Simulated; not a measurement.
# Field-gradient calculation, with input and output: NbH

NbH (C2/m, 4 atoms in the cell), computed with DFT, r2SCAN, all-electron PAW with datasets made for the crystal, scalar-relativistic, no spin polarisation.

The structure derives from a Materials Project entry. It belongs to a series of runs on one base structure; here: shortest bond scaled by 0.62, crystal datasets. Figures and captions count atoms from 1; the log counts them from 0 in places.

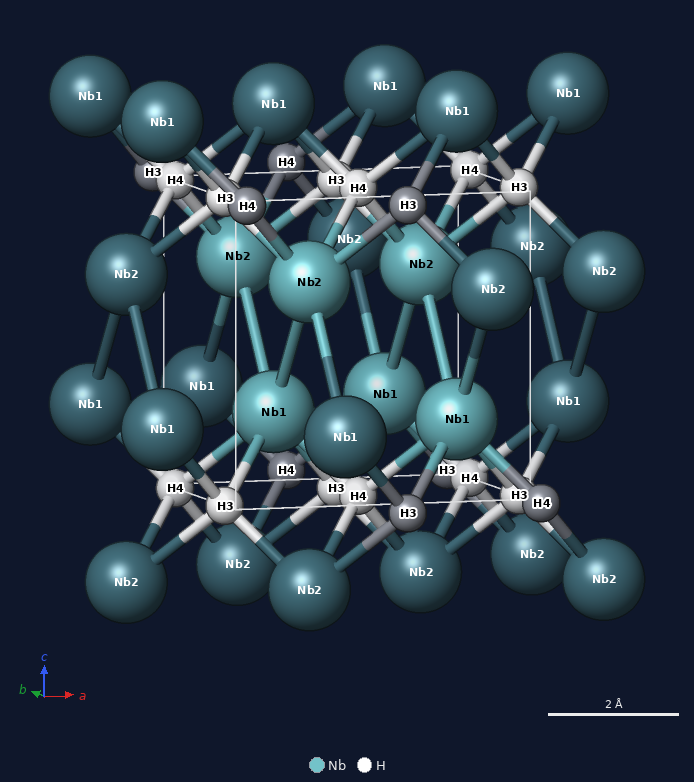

The input geometry (ball-and-stick view of the cell 2 times as large as that of the calculation, set on its symmetry axes, seen slightly off an axis; neighbours outside the cell are drawn fainter; atoms are numbered from 1 in the order of the input).

Key numbers

- outcome: converged
- space group (tolerance 0.01 Å): C2/m (12)
- electrons in bands: 28
- free energy: −207954.9815 eV
- Fermi energy: 17.959 eV
- pressure: −0.10 GPa
- field gradient V_zz (10²¹ V/m²): Nb −3.41, Nb −3.41, H 1.00, H 1.00
- largest force (length of the vector): 2.390 eV/Å
- hardware: 1 thread of Arm Neoverse V1, 24 GiB of memory available, shared host
- wall time: 54 s
- peak memory: 0.96 GiB

Notes

Warnings of the run: the field gradients leave out spin–orbit coupling.

The input
```yaml
crystal:
  lattice:
    - [1.84536657, -2.39320053, 0.0]
    - [1.84536657, 2.39320053, 0.0]
    - [0.0, 0.0, 4.80422915]
  atoms:
    - { symbol: Nb, position: [0.75, 0.25, 0.26883888] }
    - { symbol: Nb, position: [0.25, 0.75, 0.73116112] }
    - { symbol: H, position: [0.155, 0.155, 0.0] }
    - { symbol: H, position: [0.845, 0.845, 0.0] }
kpoints:
  mp_grid: { grid: [8, 8, 5] }
scf:
  occupations: { method: fermi_dirac, width: 0.05 }
hamiltonian:
  xc: r2scan
  pseudopotentials: { kind: all_electron, datasets: crystal }
output:
  forces: true
  stress: true
  eigenvalues: true
  efg: { contact_densities: true }
```

Command:
```bash
dft run input.yaml --threads 1 --pin off --max-ram 3072MiB --backend cpu --events-out ev --progress --plain --runs-dir out
```

What the program printed
```
hamiltonian.pseudopotentials.datasets: crystal makes datasets for this crystal and solves the spheres of its atoms anew in each pass: cutoff 460.0 eV, the density's 3220.0 eV; recipe 26e497cd687d.33.16, for an error of 0.50 meV an atom under PBE, 2.0 meV for the cell; an energy difference from a run of another recipe may be off by several times the error for the cell, under r2SCAN by more, where some 0.1 meV an atom stays at smaller errors; H in spheres of 0.572 Å, 1 of its electrons in bands; Nb in spheres of 1.275 Å, 13 of its electrons in bands
band count auto-derived: 23 (N_el = 28.0; filled up to band 14; 18 by the electrons, moments and atoms)
Nb: output.efg is read without spin–orbit coupling, which moves field gradients at and beside such atoms by some per cent and up to a factor of two; PAW files take it under magnetization.noncollinear and magnetization.spin_orbit
Engine: dft, aarch64-unknown-linux-gnu
Pseudopotentials: kind: all_electron
Pseudopotential: Nb, paw, valence charge 13, recommended cutoff 460 eV (normal), crystal/all_electron/r2scan/scalar/gaussian/Nb, Koelling and Harmon's equation, gaussian nucleus
Pseudopotential: H, paw, valence charge 1, recommended cutoff 460 eV (normal), crystal/all_electron/r2scan/scalar/gaussian/H, Koelling and Harmon's equation, gaussian nucleus
Functional definition: r2SCAN
  parameter k0 = 0.174
  parameter k1 = 0.065
  parameter a1 = 4.9479
  exchange = r2scan_x(k0 = k0, k1 = k1, a1 = a1)
  correlation = r2scan_c
Crystal: 4 atoms, lattice volume = 42.434 Å³
Basis set: ecut = 460 eV, 959 PW (Γ), exchange–correlation on 90×90×135 points (27 copies of the dense FFT grid, shifted against one another)
Bands: 23, of which v1, the nominal top of the filled ones, is band 14 counted from 1 (13 counted from 0)
Symmetry: 4 space group operations
Space group: C2/m (ITA 12), of the structure as read, at distance tolerance 3.5e-5 Å
k-points: 93 of 320
Non-local potential: Nb, projectors of the file, l = 0: 2, l = 1: 2, l = 2: 1
Non-local potential: H, projectors of the file, l = 0: 1, l = 1: 1
PAW form: soft (Blöchl's): semilocal exchange-correlation on the pseudo side does not see the compensation charge
PAW one-centre angular grid: Nb, 590 points (default); XC on its mesh's 1863 points in the sphere
PAW one-centre angular grid: H, 302 points (default); XC on its mesh's 1973 points in the sphere
Initial density: superposition of atomic densities (neutral atoms: chi_scale 0, normalization atom)
Initial wavefunctions: pseudopotential atomic-orbital guess
Functional: x = r2scan, c = r2scan; τ floored in thin density (d = 2e-4 eV/Å³)
iter 1 solved again at ethr=2.06e-2 eV; its pass at ethr=1.00e-1 eV (dr2=5.76e0 eV) is discarded
SCF iter   1: F=—  HF=-207956.554032 eV  |F-HF|=—  |Δ(HF+E_count)|=         —  Δρ=1.05e-1  dr2=5.67e0  dr2_τ=1.56e-1  ethr=2.06e-2  ⟨swp⟩=2.0  Hψ=11581  notcnv=0
preconditioner: auto → Kerker (q_TF=auto, 2.546 Å⁻¹)  [metal: Δε(μ)=0.054 eV  Ē_g=9.066 eV  σ=0.050 eV  W_gap=0.25  n_scr=14 (ndim 8)  ℏωp=19.7 eV  f_vac=0.000  D(μ)=1.00/eV (n_scr^D=2)]
SCF iter   2: F=—  HF=-207955.364370 eV  |F-HF|=—  |Δ(HF+E_count)|=    1.19e0  Δρ=6.06e-2  dr2=1.85e0  dr2_τ=1.18e-2  ethr=2.03e-2  ⟨swp⟩=2.0  Hψ=4278  notcnv=0
iter 3 solved again at ethr=2.83e-4 eV; its pass at ethr=6.61e-3 eV (dr2=7.93e-2 eV) is discarded
SCF iter   3: F=—  HF=-207954.914177 eV  |F-HF|=—  |Δ(HF+E_count)|=   4.50e-1  Δρ=1.57e-2  dr2=7.95e-2  dr2_τ=4.20e-3  ethr=2.83e-4  ⟨swp⟩=2.1  Hψ=10385  notcnv=0  defer=6
SCF iter   4: F=—  HF=-207954.971243 eV  |F-HF|=—  |Δ(HF+E_count)|=   5.71e-2  Δρ=5.51e-3  dr2=1.02e-2  dr2_τ=2.63e-5  ethr=2.83e-4  ⟨swp⟩=3.1  Hψ=4546  notcnv=0  defer=6
SCF iter   5: F=—  HF=-207954.981250 eV  |F-HF|=—  |Δ(HF+E_count)|=   1.00e-2  Δρ=1.42e-3  dr2=7.52e-4  dr2_τ=7.01e-5  ethr=3.65e-5  ⟨swp⟩=2.4  Hψ=5517  notcnv=0  defer=5
SCF iter   6: F=—  HF=-207954.981579 eV  |F-HF|=—  |Δ(HF+E_count)|=   3.30e-4  Δρ=3.77e-4  dr2=9.41e-5  dr2_τ=3.91e-7  ethr=2.68e-6  ⟨swp⟩=2.6  Hψ=4938  notcnv=0  defer=1
SCF iter   7: F=—  HF=-207954.981479 eV  |F-HF|=—  |Δ(HF+E_count)|=   1.00e-4  Δρ=5.87e-5  dr2=2.76e-6  dr2_τ=7.94e-8  ethr=3.36e-7  ⟨swp⟩=2.8  Hψ=4955  notcnv=0
SCF iter   8: F=—  HF=-207954.981478 eV  |F-HF|=—  |Δ(HF+E_count)|=   8.81e-7  Δρ=2.83e-5  dr2=4.38e-7  dr2_τ=8.77e-9  ethr=9.84e-9  ⟨swp⟩=3.0  Hψ=3946  notcnv=0
SCF iter   9: F=-207954.981478 eV  HF=-207954.981478 eV  |F-HF|=7.57e-9  |Δ(HF+E_count)|=   6.57e-8  Δρ=9.57e-6  dr2=3.68e-8  dr2_τ=4.05e-10  ethr=1.57e-9  ⟨swp⟩=3.0  Hψ=4056  notcnv=0
SCF 1 converged in 9 iterations: F = -207954.981475 eV  dr2 = 3.68e-8
  Residual-converged pass: ⟨swp⟩=3.1  Hψ=4034  notcnv=0  max |occ|·‖R‖ = 6.7e-6 eV (tolerance 6.7e-6 eV)  dr2=3.65e-8  dr2_τ=4.11e-10  dr2_onsite=6.60e-8  max |Δocc| = 5.2e-10
  greatest PAW one-centre occupation: 0.997 electrons in one spin orbital (limit 2), on the Nb atom at site 1 (counted from 0), in its partial waves of l = 0
SCF converged after 9 iterations
Free energy (F): -207954.981475 eV
Harris-Foulkes:  -207954.981475 eV  (|F-HF|=7.57e-9)
Internal energy: -207954.975250 eV  (E = F + TS)
E sigma→0 (E₀):  -207954.978363 eV
Entropy (-TS):   -0.006226 eV (-1.556 meV/atom)
Past the cutoff: the bands carry plane waves up to 2.50 times it, of which those up to 1.5 times it add -0.000435 eV an atom, each by itself; the spheres take 0.000370 eV an atom off the energy for waves past 2.50 times it
Past the cutoffs: a stress includes 0.0044 GPa for waves and charges beyond them, in addition to the slope of what the spheres take
In the spheres:  the bands' charges fall short by 4.5e-7 e at most (sound up to 1e-3)
Fermi energy:    17.958886 eV
--- Per-component energies (eV) ---
  E_band       = -157.294771
  E_kinetic    = 575.920458
  E_local      = -1050.915772  (includes V_loc(G=0)·N_el)
  E_nonlocal   = 29.759360
  E_hartree    = 511.763374
  E_xc         = -225.061958
  E_vxc        = -331.971453  (∫ρ·V_xc dr)
  E_paw        = -209031.517052  (= ΣΔE_a)
  E_vpaw       = -4290.339318  (= ΣTr[D̂ρ^β])
  E_vtau       = 24.198416  (kinetic-family band-sum trace: ∫τ·v_τ [+ j·A + Jᵃ·Aᵃ] dr)
  E_ewald      = -2627.451431
  E_smearing   = -0.006226  (= −TS)
  E_closure    = 3862.527772  (closes the sum)
  Σ components = -207954.981475   (vs F -207954.981475, Δ=0.00e0)
  The terms above E_closure are by the made datasets' own strengths, without shells solved beside the bands.
--- Forces (eV/Å), atoms counted from 1 ---
  atom   1  Nb     0.00000000     0.93320503     0.44060192
  atom   2  Nb    -0.00000000    -0.93320503    -0.44060192
  atom   3  H      2.39031675     0.00000000     0.00000000
  atom   4  H     -2.39031675     0.00000000    -0.00000000
  max |Σ_I F_I| component: 4.44e-16 eV/Å
--- Stress (GPa, compression-positive) ---
       -3.516427       0.000000       0.000000
        0.000000       2.061403       8.688204
        0.000000       8.688204       1.158777
  P = ⅓ Tr σ = -0.0987 GPa (-0.987 kbar)
--- PAW observables at the nuclei: V_zz in 10²¹ V/m², potentials from the cell's mean, atoms counted from 1 ---
  atom   1  Nb V_zz =    -3.410553   η = 0.2529   by run symmetry: allowed
            electrostatic potential = -6142.293311 V   contact ρ = 540125.089534 e/Å³
  atom   2  Nb V_zz =    -3.410553   η = 0.2529   by run symmetry: allowed
            electrostatic potential = -6142.293311 V   contact ρ = 540125.089534 e/Å³
  atom   3  H  V_zz =    +1.000566   η = 0.5974   by run symmetry: allowed
            electrostatic potential = -50.120198 V   contact ρ = 2.946635 e/Å³
  atom   4  H  V_zz =    +1.000566   η = 0.5974   by run symmetry: allowed
            electrostatic potential = -50.120198 V   contact ρ = 2.946635 e/Å³
--- Band table (eV; the first three rows and the last of 93) ---
  k-point 0: bands = ["-39.0543", "-38.8831", "-14.9205", "-14.2198", "-13.9658", "-13.9595", "-13.8716", "-13.8576", "6.7680", "13.6124", "13.6289", "15.4535", "17.0872", "17.2395", "18.1737", "19.3532", "20.5514", "20.8118", "20.9752", "22.4166"]
  k-point 1: bands = ["-39.0411", "-38.8966", "-14.8353", "-14.1940", "-14.0465", "-13.9568", "-13.8908", "-13.8851", "6.9521", "13.5067", "13.7968", "15.3504", "16.7209", "17.4749", "18.1746", "19.2039", "20.3883", "20.4858", "20.8671", "21.7014"]
  k-point 2: bands = ["-39.0117", "-38.9267", "-14.6148", "-14.2802", "-14.1378", "-13.9440", "-13.9409", "-13.9128", "7.2845", "13.1446", "14.1866", "15.4495", "15.9298", "18.0578", "18.4392", "19.0644", "19.8828", "20.0750", "20.2448", "20.6054"]
  k-point 92: bands = ["-38.8738", "-38.8167", "-14.7440", "-14.6182", "-14.5235", "-14.3653", "-14.3087", "-14.1414", "8.3617", "14.1281", "14.5714", "14.7744", "15.7835", "17.3488", "18.3311", "19.1026", "22.2228", "22.4993", "22.7791", "24.6554"]
```

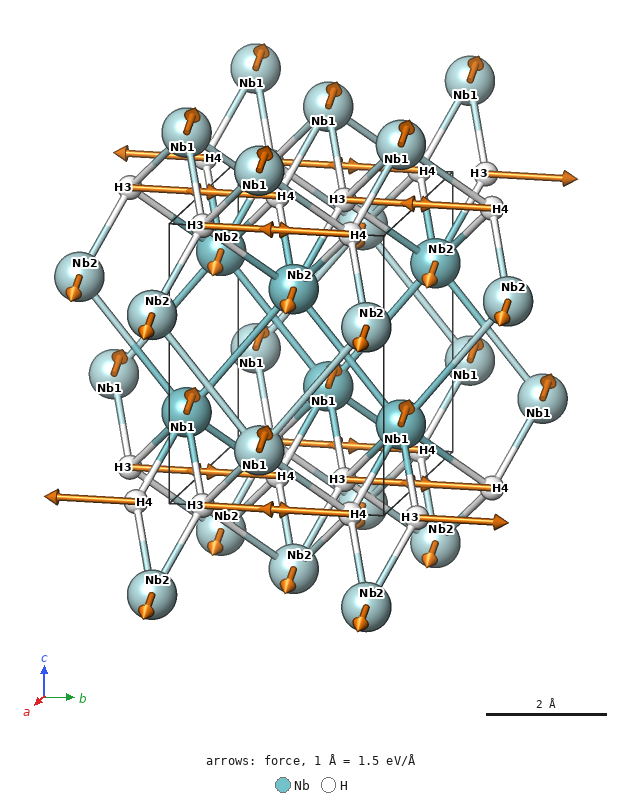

Forces on the atoms as orange arrows (ball-and-stick view of the cell 2 times as large as that of the calculation, set on its symmetry axes, seen slightly off an axis; neighbours outside the cell are drawn fainter; atoms are numbered from 1 in the order of the input). The largest act on H3, H4 (2.39 eV/Å); Nb1, Nb2 (1.03 eV/Å). The geometry is not a stationary point of this energy.
